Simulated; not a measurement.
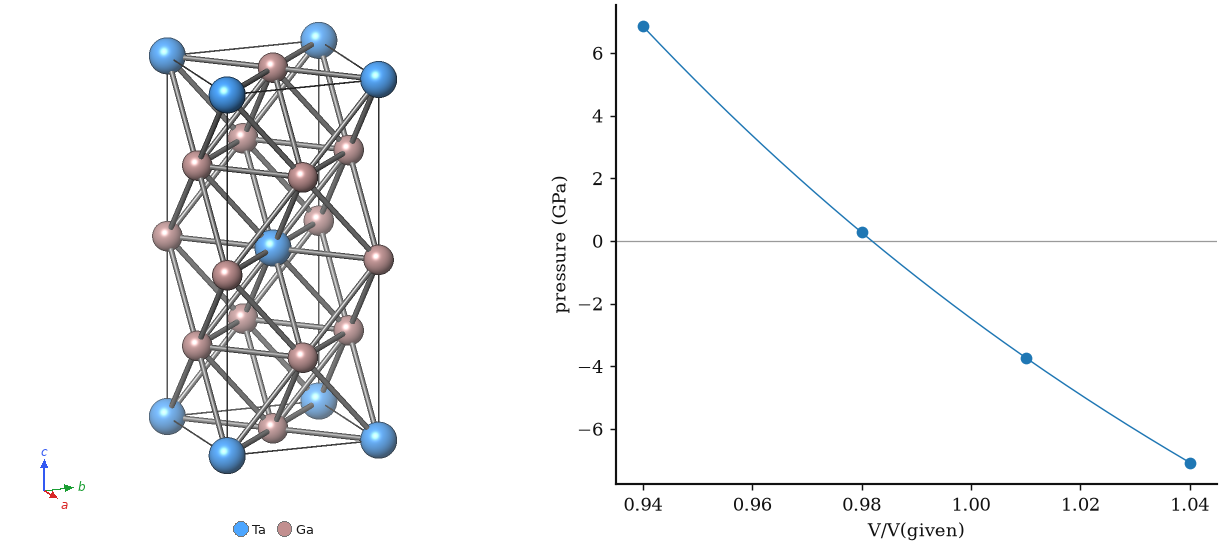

The picture above shows the pressure against V/V(given) for TaGa₃, space group I4/mmm (No. 139). The conventional cell is drawn beside the plot.

Structure:
```
CELL_PARAMETERS angstrom
-1.89800 1.89800 4.35200
1.89800 -1.89800 4.35200
1.89800 1.89800 -4.35200
ATOMIC_POSITIONS crystal
Ta 0.00000 0.00000 0.00000
Ga 0.75000 0.25000 0.50000
Ga 0.25000 0.75000 0.50000
Ga 0.50000 0.50000 0.00000
```

Calculation: periodic Kohn-Sham DFT of a crystal at fixed atoms, scaled to the stated factor times the given cell; pressure positive in compression. Level: PBEsol.

method frozen-core PAW; relativity scalar; k mesh 14×14×14; occupations Fermi–Dirac; smearing width 0.05 eV; wave cutoff 420 eV; PAW set soft_2.

V(given) is 15.68 Å³/atom.

From this curve and the settings, what does the calculation give for the largest field gradient Vzz at the same points?

The largest field gradient Vzz rises from −16.385 1e21 V/m² at V/V(given) 0.94 to −14.763 1e21 V/m² at 1.04.

| V/V(given) | largest field gradient Vzz (1e21 V/m²) |
| --- | --- |
| 0.94 | −16.385 |
| 0.98 | −15.672 |
| 1.01 | −15.208 |
| 1.04 | −14.763 |

Note: PAW files made with PBE; field gradient without spin-orbit coupling on heavy atoms; no gap: field gradients move with the k mesh; no spin-orbit coupling on heavy atoms; the atomic fractions, and in a volume scan the shape, are frozen while scaling, which makes layered, chain and framework solids too stiff.

Cost: 4 timed runs behind this (inputs of 4 atoms) took 35 to 39 s of wall time each, on one thread of Arm Neoverse V1. Launch command: `dft run input.yaml --threads 1 --pin off --max-ram 4096MiB --backend cpu --events-out ev --progress --plain --runs-dir out`. The hosts were shared, so the times are rough. The program was a development build.
